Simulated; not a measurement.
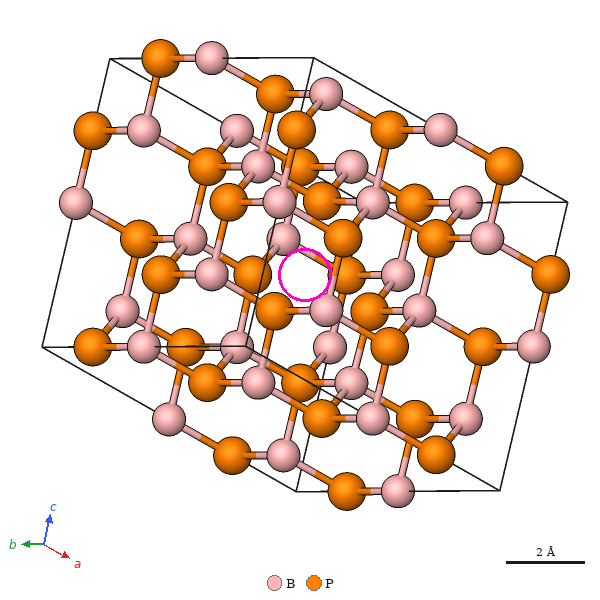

An orthographic ball-and-stick view of the structure, from a general direction. The edges of the supercell are marked. The host is BP, in a cell of 32 sites, and the cell is neutral. A ring marks the defect's site.

Describe the defect.

Answer. A boron vacancy. Around the empty site lie four P at about 2.0 Å.

Run with an electronic-structure code, DFT PBE, scalar-relativistic, plane waves, PAW and these settings: a basis cut at 420 eV, a 2×2×2 k-point grid, Gaussian smearing of 0.01 eV, collinear spins.

Is there a net spin in the supercell?

Answer. Yes, a net moment of 1.5 μB per cell in this solution.

The atoms were relaxed in the host's cell with DFT PBE, scalar-relativistic, plane waves, PAW.

Timing: a run of the PBE relaxation behind this (31 atoms in its input) took 15 s (wall time) on 4 threads of Arm Neoverse V2, with a peak memory of 0.96 GiB. The machine was shared, and the program was a development build.
